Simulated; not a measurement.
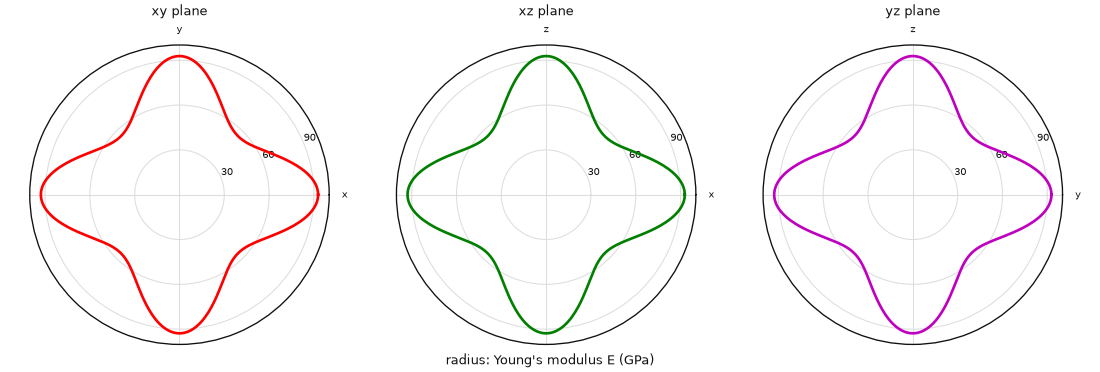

Plotted: Young's modulus as a function of direction in the xy, xz and yz planes.

How it was computed, with an electronic-structure code: all-electron LAPW DFT, no spin polarisation; elastic constants in Voigt order on the axes of the given cell. Level: PBE.

For which of these solids was it computed?
A. C, P6_3/mmc (No. 194), 5.7 Å³/atom
B. YN, Fm-3m (No. 225), 14.5 Å³/atom
C. BaS, Fm-3m (No. 225), 32.6 Å³/atom

C, BaS: E along x, y, z: 92.8, 92.8, 92.8 GPa. The others give: C, E along x, y, z: 1170, 1170, 1400 GPa; YN, E along x, y, z: 306, 306, 306 GPa.

For C, limits of the calculation: cell stressed by over 3 GPa.

For YN, limits of the calculation: cell stressed by over 3 GPa.

Run times: 3 timed runs behind this (PBE elastic-constant) needed 18 to 99 s of wall time each, on 1 to 2 threads of Arm Neoverse V2 or Intel Xeon at 2.7 GHz. Shared hosts; development build.
